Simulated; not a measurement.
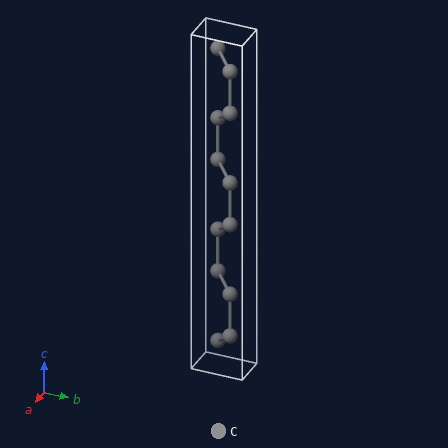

System: C, space group P6_3/mmc (No. 194). The picture shows the cell.

Starting cell:
```
CELL_PARAMETERS angstrom
-2.50319 0.00000 0.00000
-1.25160 -2.16783 0.00000
0.00000 0.00000 12.50665
ATOMIC_POSITIONS crystal
C 0.33333 0.33333 0.93756
C 0.33333 0.33333 0.27089
C 0.33333 0.33333 0.60423
C 0.66667 0.66667 0.10423
C 0.66667 0.66667 0.43756
C 0.66667 0.66667 0.77089
C 0.33333 0.33333 0.06241
C 0.33333 0.33333 0.39574
C 0.33333 0.33333 0.72907
C 0.66667 0.66667 0.22907
C 0.66667 0.66667 0.56241
C 0.66667 0.66667 0.89574
```

Computed with an electronic-structure code: rigid slide of a crystal across a plane by tilting cell vector c, one fault a cell, unrelaxed, by plane-wave density functional theory with PAW datasets, free energies less that of the undisturbed cell; scalar-relativistic. Level: r2SCAN, no spin polarisation.

| setting | value |
| --- | --- |
| wave cutoff | 500 eV |
| k mesh | 10×10×2 |
| occupations | Gaussian |
| smearing width | 0.05 eV |
| k shift | (0, 0, 0) (mesh steps) |
| start | relaxed |
| height of the cut | 0 (fraction of cell vector c) |
| slip vector | (1, 0) (multiples of cell vectors a and b) |

The points at slip 0.6, 0.7, 0.8 and 0.9 follow from computed ones by symmetry.

Predict the fault energy and shear traction against slip. The slip takes the values 0.0, 0.1, 0.2, 0.3, 0.4, 0.5, 0.6, 0.7, 0.8, 0.9.

The highest fault energy among the points, a lower bound to the barrier to rigid slip along this vector, is 13100 mJ/m² at slip 0.5; no local minimum, hence no metastable fault, shows among the points. The shear traction goes from 0 GPa at slip 0.0 to −58 GPa at 0.9, not monotonically, with a high of 157 GPa at 0.4 and a low of −157 GPa at 0.6. The spacing at cut is 1.56 Å.

```json
{"slip (fraction of the slip vector)": "0.0", "fault energy (mJ/m²)": "0.0", "shear traction (GPa)": "0"}
{"slip (fraction of the slip vector)": "0.1", "fault energy (mJ/m²)": "731.0", "shear traction (GPa)": "58"}
{"slip (fraction of the slip vector)": "0.2", "fault energy (mJ/m²)": "2907.9", "shear traction (GPa)": "115"}
{"slip (fraction of the slip vector)": "0.3", "fault energy (mJ/m²)": "6348.2", "shear traction (GPa)": "156"}
{"slip (fraction of the slip vector)": "0.4", "fault energy (mJ/m²)": "10405.7", "shear traction (GPa)": "157"}
{"slip (fraction of the slip vector)": "0.5", "fault energy (mJ/m²)": "13145.0", "shear traction (GPa)": "0"}
{"slip (fraction of the slip vector)": "0.6", "fault energy (mJ/m²)": "10405.7", "shear traction (GPa)": "-157"}
{"slip (fraction of the slip vector)": "0.7", "fault energy (mJ/m²)": "6348.2", "shear traction (GPa)": "-156"}
{"slip (fraction of the slip vector)": "0.8", "fault energy (mJ/m²)": "2907.9", "shear traction (GPa)": "-115"}
{"slip (fraction of the slip vector)": "0.9", "fault energy (mJ/m²)": "731.0", "shear traction (GPa)": "-58"}
```

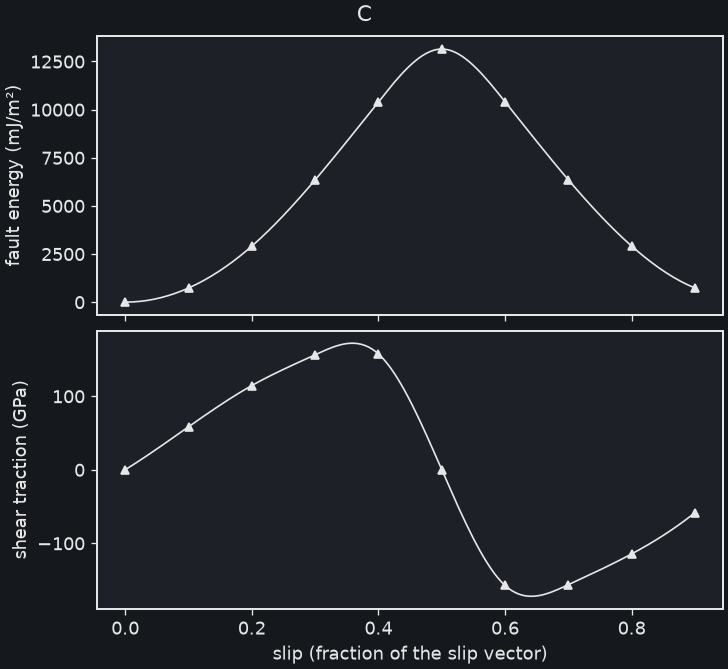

Limits of the calculation: gap closes along the scan on a mesh chosen for the insulator.

Timing: 6 of the runs behind this (r2SCAN single point; inputs of 12 atoms) needed 2.8 to 14 s of wall time each (median 10 s), on 2 threads of AMD EPYC 7R43 (Zen 3). Launch command: `dft run input.yaml --threads 2 --pin off --max-ram 5120MiB --backend cpu --events-out ev --progress --plain --runs-dir out`. The hosts were shared, and the program was a development build.
